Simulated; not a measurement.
## Run report: InSb, geometry relaxation (part 3 of 3)

InSb (slab, 12 atoms in the cell); DFT PBE+D3(BJ), scalar-relativistic, plane waves, PAW, no spin polarisation; cutoff 420 eV, 2×3×1 k-mesh, Gaussian smearing of 0.1 eV. The structure derives from an entry of the Crystallography Open Database. The input holds or restrains some coordinates. It belongs to a series of runs on one base structure; here: clean slab, lower planes held.

Geometry of the input (Å; fractional positions):
```
9.2586  0.0000  0.0000
0.0000  6.5469  0.0000
0.0000  0.0000  20.6293
In 0.2500  0.5000  0.3878
In 0.7500  0.5000  0.3878
Sb 0.5000  0.2500  0.3878
Sb 0.0000  0.2500  0.3878
In 0.5000  0.0000  0.5000
In 0.0000  0.0000  0.5000
Sb 0.7500  0.7500  0.5000
Sb 0.2500  0.7500  0.5000
In 0.7500  0.5000  0.6122
In 0.2500  0.5000  0.6122
Sb 0.0000  0.2500  0.6122
Sb 0.5000  0.2500  0.6122
```

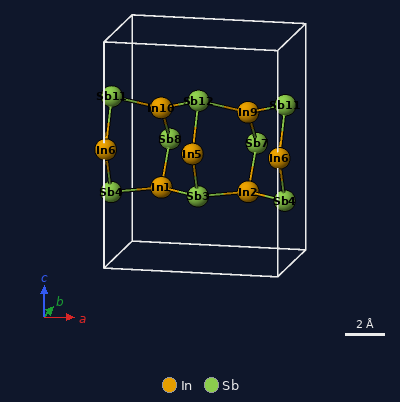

**Figure 1.** The geometry at step 4 of the log (ball-and-stick view of the cell of the calculation, with the vacuum cut short, seen slightly off an axis; atoms are numbered from 1 in the order of the input).

### Output, continued
```
  k-point 0: bands = ["-29.1597", "-29.1596", "-29.1474", "-29.1472", "-29.1373", "-29.1369", "-29.1178", "-29.1162", "-29.1144", "-29.1140", "-28.8653", "-28.8641", "-28.8518", "-28.8515", "-28.8315", "-28.8310", "-28.8205", "-28.8204", "-28.8093", "-28.8088", "-28.7920", "-28.7918", "-28.7914", "-28.7905", "-28.7092", "-28.7090", "-28.6955", "-28.6951", "-28.6720", "-28.6716", "-15.2755", "-15.2674", "-15.2393", "-15.2276", "-15.2237", "-15.2197", "-15.1988", "-15.1912", "-15.1875", "-15.1739", "-15.1703", "-15.1630", "-15.1450", "-15.1174", "-15.1056", "-15.1044", "-15.0984", "-15.0914", "-15.0875", "-15.0664", "-15.0114", "-14.9957", "-14.9832", "-14.9656", "-14.9614", "-14.9519", "-14.9336", "-14.9267", "-14.9250", "-14.9187", "-10.5139", "-9.5808", "-9.5194", "-9.2270", "-9.0481", "-8.8787", "-5.8682", "-5.8213", "-5.5918", "-5.4959", "-4.5524", "-3.7122", "-3.2762", "-2.6800", "-2.2740", "-2.2237", "-2.2083", "-2.0835", "-1.8747", "-1.7347", "-1.3645", "-1.3401", "-1.0400", "-0.5763", "-0.2863", "-0.0621", "0.3511", "0.6325", "1.1108", "1.2444", "1.4500", "1.6918", "1.9412", "2.1511", "2.2575", "2.7128", "3.0117", "3.0293", "3.3926", "3.5366", "3.6085"]
  k-point 1: bands = ["-29.1597", "-29.1596", "-29.1474", "-29.1472", "-29.1373", "-29.1369", "-29.1178", "-29.1162", "-29.1144", "-29.1140", "-28.8653", "-28.8641", "-28.8518", "-28.8515", "-28.8315", "-28.8310", "-28.8205", "-28.8204", "-28.8093", "-28.8088", "-28.7920", "-28.7918", "-28.7914", "-28.7905", "-28.7092", "-28.7090", "-28.6955", "-28.6951", "-28.6720", "-28.6716", "-15.2774", "-15.2647", "-15.2392", "-15.2278", "-15.2237", "-15.2195", "-15.1988", "-15.1908", "-15.1881", "-15.1736", "-15.1702", "-15.1628", "-15.1442", "-15.1153", "-15.1041", "-15.1041", "-15.0979", "-15.0901", "-15.0877", "-15.0660", "-15.0134", "-15.0004", "-14.9841", "-14.9680", "-14.9618", "-14.9535", "-14.9339", "-14.9263", "-14.9242", "-14.9184", "-10.2500", "-9.6140", "-9.4531", "-9.4489", "-9.1930", "-8.8663", "-6.0018", "-5.7460", "-5.6165", "-5.4897", "-4.8609", "-3.9807", "-2.7332", "-2.6592", "-2.6208", "-2.2650", "-2.2278", "-1.9200", "-1.5297", "-1.3387", "-1.3192", "-1.2108", "-1.0884", "-1.0529", "-0.4007", "-0.0152", "0.6478", "0.9244", "1.0697", "1.3242", "1.6110", "1.6240", "1.9166", "2.1381", "2.5695", "3.0428", "3.3422", "3.4104", "3.5533", "3.6314", "3.9392"]
  k-point 2: bands = ["-29.1597", "-29.1597", "-29.1473", "-29.1473", "-29.1371", "-29.1371", "-29.1170", "-29.1170", "-29.1142", "-29.1142", "-28.8647", "-28.8647", "-28.8516", "-28.8516", "-28.8312", "-28.8312", "-28.8204", "-28.8204", "-28.8091", "-28.8091", "-28.7918", "-28.7918", "-28.7911", "-28.7911", "-28.7091", "-28.7091", "-28.6953", "-28.6953", "-28.6718", "-28.6718", "-15.2713", "-15.2713", "-15.2339", "-15.2339", "-15.2222", "-15.2222", "-15.1911", "-15.1911", "-15.1820", "-15.1820", "-15.1685", "-15.1685", "-15.1308", "-15.1308", "-15.1028", "-15.1028", "-15.0970", "-15.0970", "-15.0779", "-15.0779", "-15.0017", "-15.0017", "-14.9768", "-14.9768", "-14.9558", "-14.9558", "-14.9303", "-14.9303", "-14.9218", "-14.9218", "-10.1777", "-10.1777", "-9.2992", "-9.2992", "-8.9548", "-8.9548", "-5.9299", "-5.9299", "-5.0484", "-5.0484", "-4.1736", "-4.1736", "-3.2112", "-3.2112", "-2.4940", "-2.4940", "-2.1998", "-2.1998", "-2.1493", "-2.1493", "-1.4115", "-1.4115", "-1.1727", "-1.1727", "0.1418", "0.1418", "1.0780", "1.0780", "1.4987", "1.4987", "1.7815", "1.7815", "2.0185", "2.0185", "2.7732", "2.7732", "3.1841", "3.1841", "3.4479", "3.4479", "4.0482"]
  k-point 3: bands = ["-29.1597", "-29.1597", "-29.1473", "-29.1473", "-29.1371", "-29.1371", "-29.1170", "-29.1170", "-29.1142", "-29.1142", "-28.8647", "-28.8647", "-28.8516", "-28.8516", "-28.8312", "-28.8312", "-28.8204", "-28.8204", "-28.8091", "-28.8091", "-28.7918", "-28.7918", "-28.7911", "-28.7911", "-28.7091", "-28.7091", "-28.6953", "-28.6953", "-28.6718", "-28.6718", "-15.2710", "-15.2710", "-15.2339", "-15.2339", "-15.2220", "-15.2220", "-15.1912", "-15.1912", "-15.1819", "-15.1819", "-15.1684", "-15.1684", "-15.1299", "-15.1299", "-15.1010", "-15.1010", "-15.0958", "-15.0958", "-15.0777", "-15.0777", "-15.0045", "-15.0045", "-14.9791", "-14.9791", "-14.9571", "-14.9571", "-14.9302", "-14.9302", "-14.9213", "-14.9213", "-9.9434", "-9.9434", "-9.3710", "-9.3710", "-9.2056", "-9.2056", "-5.6326", "-5.6326", "-5.1285", "-5.1285", "-4.7479", "-4.7479", "-2.8453", "-2.8453", "-2.8046", "-2.8046", "-2.1225", "-2.1225", "-1.7739", "-1.7739", "-1.4929", "-1.4929", "-1.0680", "-1.0680", "0.2395", "0.2395", "1.0055", "1.0055", "1.4568", "1.4568", "1.8725", "1.8725", "2.6103", "2.6103", "3.1183", "3.1183", "3.3218", "3.3218", "3.5727", "3.5727", "3.9464"]
--- Relaxed structure (7 steps of the walk, 7 accepted, 0 SCFs on fresh bases) ---
  F+E_penalty+E_count = -72494.38840860 eV   max|allowed force component| = 1.802e-2 eV/Å
  atoms:
    - { symbol: In, position: [0.24999999999999997, 0.5, 0.3877975199] }
    - { symbol: In, position: [0.7499999999999999, 0.5, 0.3877975199] }
    - { symbol: Sb, position: [0.49999999999999994, 0.25, 0.3877975199] }
    - { symbol: Sb, position: [0.0, 0.25, 0.3877975199] }
    - { symbol: In, position: [0.49999999999999994, 0.07290888386748946, 0.514722405054038] }
    - { symbol: In, position: [9.365572089255858e-18, 0.07290888386748946, 0.514722405054038] }
    - { symbol: Sb, position: [0.7499999999999999, 0.8194449692941205, 0.48744108479585996] }
    - { symbol: Sb, position: [0.24999999999999997, 0.8194449692941205, 0.48744108479585996] }
    - { symbol: In, position: [0.7499999999999999, 0.4982437652437222, 0.5818731944632713] }
    - { symbol: In, position: [0.24999999999999997, 0.4982437652437222, 0.5818731944632713] }
    - { symbol: Sb, position: [8.916162515593418e-18, 0.29964454758782877, 0.632491227015931] }
    - { symbol: Sb, position: [0.49999999999999994, 0.29964454758782877, 0.632491227015931] }
```

### Trajectory as extended XYZ (Å, eV, eV/Å), 7 frames, from step=1 to step=7
```
12
Lattice="9.2586 0.0000 0.0000 0.0000 6.5469 0.0000 0.0000 0.0000 20.6293" Properties=species:S:1:pos:R:3:forces:R:3 step=1 energy=-72492.84327
In    2.3147    3.2734    8.0000    0.0000  -0.5644   0.3943
In    6.9440    3.2734    8.0000    0.0000  -0.5644   0.3943
Sb    4.6293    1.6367    8.0000    0.0000   0.1038  -0.8360
Sb    0.0000    1.6367    8.0000    0.0000   0.1038  -0.8360
In    4.6293    0.0000   10.3147    0.0000   0.3931   0.0000
In    0.0000    0.0000   10.3147    0.0000   0.3931   0.0000
Sb    6.9440    4.9101   10.3147    0.0000   0.5279   0.0000
Sb    2.3147    4.9101   10.3147    0.0000   0.5279   0.0000
In    6.9440    3.2734   12.6293    0.0000  -0.5644  -0.3943
In    2.3147    3.2734   12.6293    0.0000  -0.5644  -0.3943
Sb    0.0000    1.6367   12.6293    0.0000   0.1037   0.8360
Sb    4.6293    1.6367   12.6293    0.0000   0.1037   0.8360
12
Lattice="9.2586 0.0000 0.0000 0.0000 6.5469 0.0000 0.0000 0.0000 20.6293" Properties=species:S:1:pos:R:3:forces:R:3 step=2 energy=-72493.50517
In    2.3147    3.2734    8.0000    0.0000  -0.4089   0.7572
In    6.9440    3.2734    8.0000    0.0000  -0.4089   0.7572
Sb    4.6293    1.6367    8.0000    0.0000   0.1159  -1.0629
Sb    0.0000    1.6367    8.0000    0.0000   0.1159  -1.0629
In    4.6293    0.1140   10.3592    0.0000   0.4645   0.3494
In    0.0000    0.1140   10.3592    0.0000   0.4645   0.3494
Sb    6.9440    5.0197   10.3068    0.0000   0.1665  -0.0442
Sb    2.3147    5.0197   10.3068    0.0000   0.1665  -0.0442
In    6.9440    3.1718   12.5265    0.0000  -0.2404  -0.5983
In    2.3147    3.1718   12.5265    0.0000  -0.2404  -0.5983
Sb    0.0000    1.6137   12.8229    0.0000  -0.0975   0.5992
Sb    4.6293    1.6137   12.8229    0.0000  -0.0975   0.5992
12
Lattice="9.2586 0.0000 0.0000 0.0000 6.5469 0.0000 0.0000 0.0000 20.6293" Properties=species:S:1:pos:R:3:forces:R:3 step=3 energy=-72494.07127
In    2.3147    3.2734    8.0000    0.0000  -0.2598   0.9046
In    6.9440    3.2734    8.0000    0.0000  -0.2598   0.9046
Sb    4.6293    1.6367    8.0000    0.0000   0.0299  -1.0137
Sb    0.0000    1.6367    8.0000    0.0000   0.0299  -1.0137
In    4.6293    0.2398   10.4484    0.0000   0.3030   0.4369
In    0.0000    0.2398   10.4484    0.0000   0.3030   0.4369
Sb    6.9440    5.1091   10.2669    0.0000   0.0285  -0.1047
Sb    2.3147    5.1091   10.2669    0.0000   0.0285  -0.1047
In    6.9440    3.0882   12.3502    0.0000  -0.1121  -0.3930
In    2.3147    3.0882   12.3502    0.0000  -0.1121  -0.3930
Sb    0.0000    1.6054   13.0061    0.0000   0.0099   0.1698
Sb    4.6293    1.6054   13.0061    0.0000   0.0099   0.1698
12
Lattice="9.2586 0.0000 0.0000 0.0000 6.5469 0.0000 0.0000 0.0000 20.6293" Properties=species:S:1:pos:R:3:forces:R:3 step=4 energy=-72494.27002
In    2.3147    3.2734    8.0000    0.0000  -0.1865   0.8031
In    6.9440    3.2734    8.0000    0.0000  -0.1865   0.8031
Sb    4.6293    1.6367    8.0000    0.0000   0.1239  -0.8836
Sb    0.0000    1.6367    8.0000    0.0000   0.1239  -0.8836
In    4.6293    0.3801   10.5344    0.0000   0.2110   0.3247
In    0.0000    0.3801   10.5344    0.0000   0.2110   0.3247
Sb    6.9440    5.2613   10.1494    0.0000  -0.0928   0.0810
Sb    2.3147    5.2613   10.1494    0.0000  -0.0928   0.0810
In    6.9440    3.2337   12.2451    0.0000  -0.0545  -0.3593
In    2.3147    3.2337   12.2451    0.0000  -0.0545  -0.3593
Sb    0.0000    1.7989   13.0566    0.0000  -0.0013   0.0338
Sb    4.6293    1.7989   13.0566    0.0000  -0.0013   0.0338
12
Lattice="9.2586 0.0000 0.0000 0.0000 6.5469 0.0000 0.0000 0.0000 20.6293" Properties=species:S:1:pos:R:3:forces:R:3 step=5 energy=-72494.37118
In    2.3147    3.2734    8.0000    0.0000  -0.0825   0.7717
In    6.9440    3.2734    8.0000    0.0000  -0.0825   0.7717
Sb    4.6293    1.6367    8.0000    0.0000   0.0750  -0.7182
Sb    0.0000    1.6367    8.0000    0.0000   0.0750  -0.7182
In    4.6293    0.4526   10.5987    0.0000  -0.0159   0.1195
In    0.0000    0.4526   10.5987    0.0000  -0.0159   0.1195
Sb    6.9440    5.3195   10.1127    0.0000  -0.0898  -0.0263
Sb    2.3147    5.3195   10.1127    0.0000  -0.0898  -0.0263
In    6.9440    3.1789   12.0587    0.0000   0.0574  -0.0163
In    2.3147    3.1789   12.0587    0.0000   0.0574  -0.0163
Sb    0.0000    1.8538   13.0941    0.0000   0.0561  -0.1304
Sb    4.6293    1.8538   13.0941    0.0000   0.0561  -0.1304
12
Lattice="9.2586 0.0000 0.0000 0.0000 6.5469 0.0000 0.0000 0.0000 20.6293" Properties=species:S:1:pos:R:3:forces:R:3 step=6 energy=-72494.38628
In    2.3147    3.2734    8.0000    0.0000  -0.1081   0.6995
In    6.9440    3.2734    8.0000    0.0000  -0.1081   0.6995
Sb    4.6293    1.6367    8.0000    0.0000   0.1259  -0.6799
Sb    0.0000    1.6367    8.0000    0.0000   0.1259  -0.6799
In    4.6293    0.4830   10.6213    0.0000  -0.0031   0.0285
In    0.0000    0.4830   10.6213    0.0000  -0.0031   0.0285
Sb    6.9440    5.3689   10.0595    0.0000  -0.0522   0.0313
Sb    2.3147    5.3689   10.0595    0.0000  -0.0522   0.0313
In    6.9440    3.2625   12.0196    0.0000   0.0039  -0.0156
In    2.3147    3.2625   12.0196    0.0000   0.0039  -0.0156
Sb    0.0000    1.9465   13.0683    0.0000   0.0335  -0.0639
Sb    4.6293    1.9465   13.0683    0.0000   0.0335  -0.0639
12
Lattice="9.2586 0.0000 0.0000 0.0000 6.5469 0.0000 0.0000 0.0000 20.6293" Properties=species:S:1:pos:R:3:forces:R:3 step=7 energy=-72494.38841
In    2.3147    3.2734    8.0000    0.0000  -0.1263   0.6844
In    6.9440    3.2734    8.0000    0.0000  -0.1263   0.6844
Sb    4.6293    1.6367    8.0000    0.0000   0.1314  -0.6928
Sb    0.0000    1.6367    8.0000    0.0000   0.1314  -0.6928
In    4.6293    0.4773   10.6184    0.0000  -0.0100   0.0088
In    0.0000    0.4773   10.6184    0.0000  -0.0100   0.0088
Sb    6.9440    5.3648   10.0556    0.0000  -0.0013   0.0135
Sb    2.3147    5.3648   10.0556    0.0000  -0.0013   0.0135
In    6.9440    3.2619   12.0037    0.0000   0.0162  -0.0180
In    2.3147    3.2619   12.0037    0.0000   0.0162  -0.0180
Sb    0.0000    1.9617   13.0479    0.0000  -0.0099   0.0041
Sb    4.6293    1.9617   13.0479    0.0000  -0.0099   0.0041
```

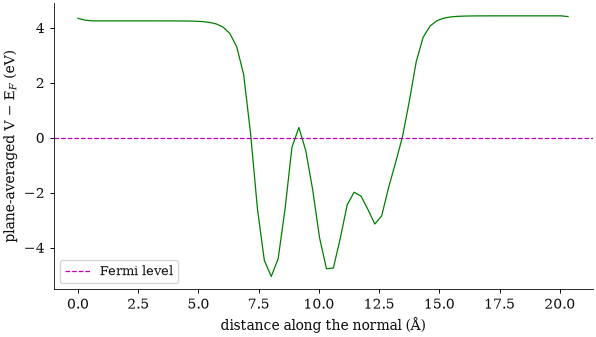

**Figure 2.** Plane average of the electrostatic potential energy of an electron across the cell, from the Fermi level. The vacuum level lies 4.44 eV above the Fermi level on the upper side and 4.25 eV on the lower.

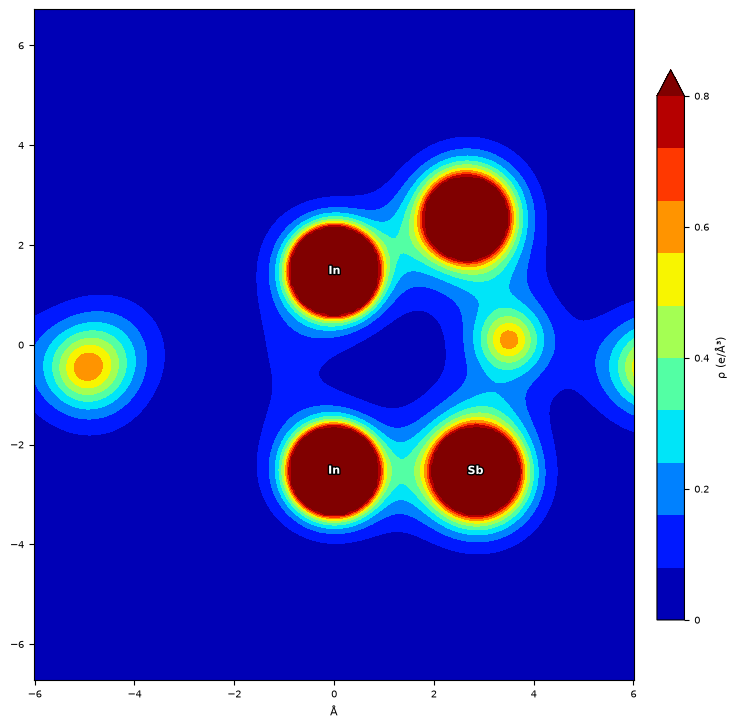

**Figure 3.** Valence electron density on the (110) plane of the calculation cell, a cut from vacuum to vacuum. In–Sb (2.83 Å): the density is about 0.34 e/Å³ at the midpoint. The density dies away to nearly zero in the vacuum. The fields are those of the smooth PAW valence density.

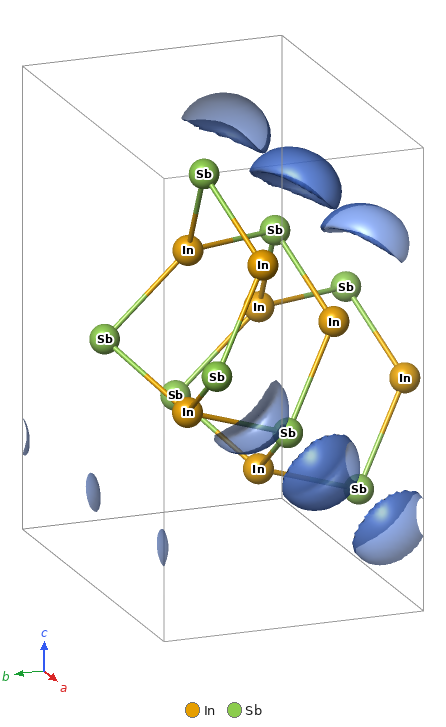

**Figure 4.** Isosurface of the ELF at 0.75 (blue), seen at an oblique angle. Only the valence region is drawn (cores and ρ < 0.01 e/Å³ removed). Sticks mark near contacts. Profiles from the grid: In–Sb (2.83 Å): the ELF is about 0.60 at the midpoint. In–Sb (2.90 Å): the ELF peaks at about 0.65 between the atoms.

### Key numbers

- outcome: converged under the restraints of the input
- electrons treated: 168
- free energy: −72494.3884 eV
- vacuum level above the Fermi level, top face: 4.44 eV
- vacuum level above the Fermi level, bottom face: 4.25 eV
- Fermi energy: −0.503 eV
- gap on the k-point mesh: 0.18 eV
- final volume: 1250.45 Å³
- vacuum level above the Fermi level (upper face): 4.44 eV
- largest force (length of the vector) at the end, held atoms and coordinates included: 0.705 eV/Å
- wall time: 1.8 min (CPU time 5.6 min)
- peak memory: 2.2 GiB

### Remarks

Warnings of the run: the exchange-correlation potential is rough where the density is thin.

Hardware: 4 threads of Arm Neoverse V2. The host was shared with other jobs. The program was a development build.
